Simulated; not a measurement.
Cu: single-point calculation

The run: single-point calculation of Cu (P-1, 2 atoms in the cell). Method and program: DFT PBE, scalar-relativistic, plane waves, PAW, no spin polarisation.

The structure derives from a Materials Project entry. It belongs to a series of runs on one base structure; here: all atoms moved at random, cell strained at random. Figures and captions count atoms from 1; the log counts them from 0 in places.

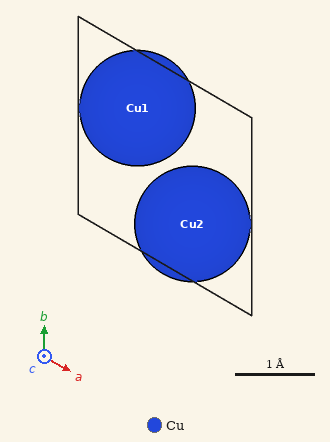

The structure (spheres-only view of the cell of the calculation, along the c axis; atoms are numbered from 1 in the order of the input).

Results in brief

| quantity | value |
| --- | --- |
| outcome | converged |
| space group (tolerance 0.01 Å) | P-1 (2) |
| electrons treated | 38 |
| free energy | −13250.0357 eV |
| Fermi energy | 17.458 eV |
| gap on the k-point mesh | none (metallic) |
| pressure | 13.73 GPa |
| largest force (length of the vector) | 2.250 eV/Å |
| hardware | 1 thread of an x86-64 CPU, shared host |
| wall time | 74 s |
| peak memory | 0.78 GiB |

The input
```yaml
crystal:
  lattice:
    - [2.5594629775, 0.0035223944, 0.0084638829]
    - [-1.2766810057, 2.1777540468, -0.0006986482]
    - [0.0137359871, 0.0066212393, 4.0997809042]
  atoms:
    - { symbol: Cu, position: [0.3414620217, 0.7114312531, 0.2761247769] }
    - { symbol: Cu, position: [0.6585379783, 0.2885687469, 0.7238752231] }
basis:
  ecutwfc: 420
kpoints:
  mp_grid: { grid: [16, 16, 10] }
hamiltonian:
  xc: pbe
scf:
  occupations: { method: gaussian, width: 0.1 }
output:
  forces: true
  stress: true
  eigenvalues: true
```

Command:
```bash
dft run input.yaml --threads 1 --pin off --max-ram 1331MiB --backend cpu --events-out ev --progress --plain --runs-dir out
```

Log
```
Engine: dft, x86_64-unknown-linux-gnu
Pseudopotentials: kind: paw
Pseudopotential: Cu, paw, valence charge 19, recommended cutoff 420 eV (normal), Cu.paw
Functional definition: PBE
  parameter kappa = 0.804
  parameter beta = 0.06672455060314922
  exchange = pbe_x(kappa = kappa, mu = beta*pi^2/3)
  correlation = pbe_c(beta = beta)
Crystal: 2 atoms, lattice volume = 22.870 Å³
Basis set: ecut = 420 eV, 449 PW (Γ), exchange–correlation on 36×36×60 points (8 copies of the dense FFT grid, shifted against one another)
Bands: 23, of which v1, the nominal top of the filled ones, is band 19 counted from 1 (18 counted from 0)
Symmetry: 2 space group operations
Space group: P-1 (ITA 2), of the structure as read, at distance tolerance 2.8e-5 Å
k-points: 1284 of 2560
Non-local potential: Cu, projectors of the file, l = 0: 3, l = 1: 2, l = 2: 3, l = 3: 1
PAW form: soft (Blöchl's): semilocal exchange-correlation on the pseudo side does not see the compensation charge
PAW one-centre angular grid: Cu, 590 points (default); XC on 64 Gauss nodes
Initial density: superposition of atomic densities (neutral atoms: chi_scale 0, normalization atom), corrected by the library's trained network
Initial wavefunctions: pseudopotential atomic-orbital guess
Functional: x = pbe(κ = 0.804, μ = 0.2195149727645171), c = pbe(β = 0.06672455060314922)
SCF iter   1: F=—  HF=-13250.035282 eV  |F-HF|=—  |Δ(HF+E_count)|=         —  Δρ=1.85e-3  dr2=4.09e-4  ethr=1.77e-3  ⟨swp⟩=5.2  Hψ=109217  notcnv=0
preconditioner: auto → none  [metal: Δε(μ)=0.000 eV  Ē_g=11.144 eV  σ=0.100 eV  W_gap=0.00  n_scr=8 (ndim 8)  ℏωp=36.4 eV  f_vac=0.000  D(μ)=0.76/eV (n_scr^D=2)  sad-step TF]
SCF iter   2: F=—  HF=-13250.035686 eV  |F-HF|=—  |Δ(HF+E_count)|=   4.04e-4  Δρ=1.13e-3  dr2=1.98e-4  ethr=1.08e-6  ⟨swp⟩=2.4  Hψ=66114  notcnv=0
SCF iter   3: F=—  HF=-13250.035728 eV  |F-HF|=—  |Δ(HF+E_count)|=   4.16e-5  Δρ=2.60e-4  dr2=3.91e-5  ethr=5.22e-7  ⟨swp⟩=2.0  Hψ=43483  notcnv=0
SCF iter   4: F=—  HF=-13250.035711 eV  |F-HF|=—  |Δ(HF+E_count)|=   1.70e-5  Δρ=5.25e-5  dr2=3.55e-7  ethr=1.03e-7  ⟨swp⟩=2.0  Hψ=42002  notcnv=0
SCF iter   5: F=—  HF=-13250.035711 eV  |F-HF|=—  |Δ(HF+E_count)|=   2.22e-8  Δρ=3.62e-5  dr2=2.46e-7  ethr=9.34e-10  ⟨swp⟩=2.0  Hψ=53772  notcnv=0
SCF iter   6: F=-13250.035711 eV  HF=-13250.035711 eV  |F-HF|=1.06e-8  |Δ(HF+E_count)|=   9.27e-8  Δρ=1.11e-5  dr2=1.81e-8  ethr=2.63e-10  ⟨swp⟩=3.4  Hψ=119373  notcnv=0
SCF 1 converged in 6 iterations: F = -13250.035711 eV  dr2 = 1.81e-8
  greatest PAW one-centre occupation: 1.000 electrons in one spin orbital (limit 2), on the Cu atom at site 1 (counted from 0), in its partial waves of l = 0
```

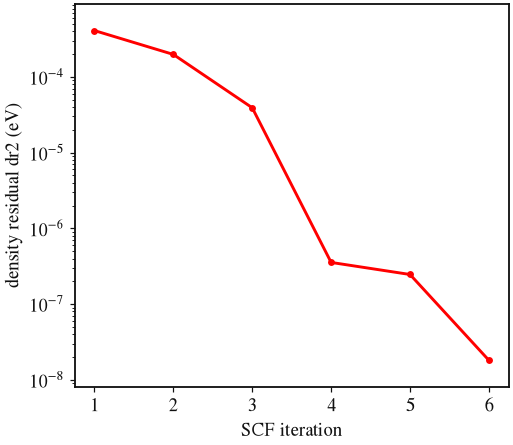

Convergence of the self-consistent field: density residual dr2 against the SCF iteration. The residual falls at every step.

```
SCF converged after 6 iterations
Free energy (F): -13250.035711 eV
Harris-Foulkes:  -13250.035711 eV  (|F-HF|=1.06e-8)
Internal energy: -13250.031888 eV  (E = F + TS)
E sigma→0 (E₀):  -13250.033800 eV
Entropy (-TS):   -0.003823 eV (-1.911 meV/atom)
Fermi energy:    17.457898 eV
--- Per-component energies (eV) ---
  E_band       = -696.358232
  E_kinetic    = 601.626031
  E_local      = -8109.190668  (includes V_loc(G=0)·N_el)
  E_nonlocal   = 779.570354
  E_hartree    = 3583.237899
  E_xc         = -180.035782
  E_vxc        = -232.401788  (∫ρ·V_xc dr)
  E_paw        = -3325.147213  (= ΣΔE_a)
  E_vpaw       = -902.451631  (= ΣTr[D̂ρ^β])
  E_aug_tail   = 0.000593  (compensation charges beyond the density's cutoff)
  E_ewald      = -6600.093102
  E_smearing   = -0.003823  (= −TS)
  E_closure    = 0.000000  (closes the sum)
  Σ components = -13250.035711   (vs F -13250.035711, Δ=0.00e0)
--- Forces (eV/Å), atoms counted from 1 ---
  atom   1  Cu     0.08300180    -0.55868235    -2.17831731
  atom   2  Cu    -0.08300180     0.55868235     2.17831731
  max |Σ_I F_I| component: 0.00e0 eV/Å
--- Stress (GPa, compression-positive) ---
        5.819841       1.728793      -0.838682
        1.728793      14.863529       4.754585
       -0.838682       4.754586      20.520065
  P = ⅓ Tr σ = 13.7345 GPa (137.345 kbar)
--- Band table (eV; the first three rows and the last of 1284) ---
  k-point 0: bands = ["-95.2069", "-95.1783", "-52.6724", "-52.5464", "-52.5057", "-52.5006", "-52.4945", "-52.4898", "7.7839", "12.1287", "14.1834", "14.2997", "14.3977", "14.4116", "14.6078", "14.9261", "15.2224", "15.5473", "15.9673", "16.6202", "21.3865", "38.7845", "39.2342"]
  k-point 1: bands = ["-95.2066", "-95.1785", "-52.6701", "-52.5459", "-52.5066", "-52.5005", "-52.4963", "-52.4899", "7.8764", "12.0821", "14.1647", "14.2798", "14.3778", "14.4152", "14.5986", "14.9347", "15.2487", "15.5587", "15.9496", "16.1790", "22.0711", "38.8300", "39.3346"]
  k-point 2: bands = ["-95.2058", "-95.1793", "-52.6636", "-52.5447", "-52.5102", "-52.5013", "-52.4995", "-52.4902", "8.1498", "11.9054", "14.1069", "14.2409", "14.3405", "14.3941", "14.5382", "14.9668", "15.3005", "15.4043", "15.5905", "15.9078", "23.6464", "38.4634", "38.9791"]
  k-point 1283: bands = ["-95.1902", "-95.1750", "-52.6508", "-52.6140", "-52.5543", "-52.5463", "-52.5246", "-52.5180", "12.3625", "12.4438", "13.1160", "13.7567", "14.5631", "15.2352", "15.2925", "15.5155", "15.8670", "15.9040", "17.9118", "18.6557", "21.8386", "22.3363", "33.1746"]
```

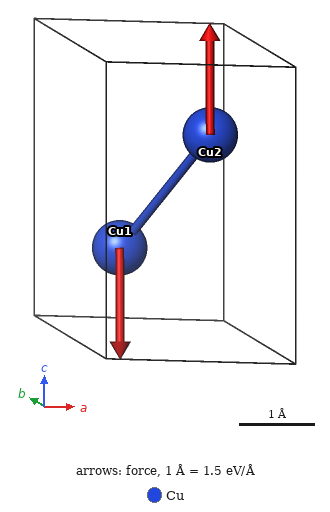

Forces on the atoms as red arrows (ball-and-stick view of the cell of the calculation, seen slightly off an axis; atoms are numbered from 1 in the order of the input). The largest act on Cu1, Cu2 (2.25 eV/Å). The geometry is not a stationary point of this energy.

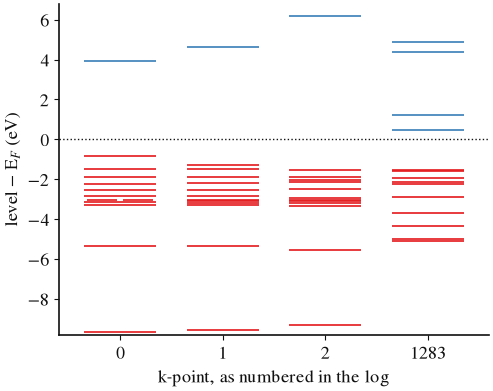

Kohn–Sham levels near the Fermi level (dotted) at the few k-points that the log prints; levels within 0.02 eV of each other stand side by side. The system is metallic on the full mesh.
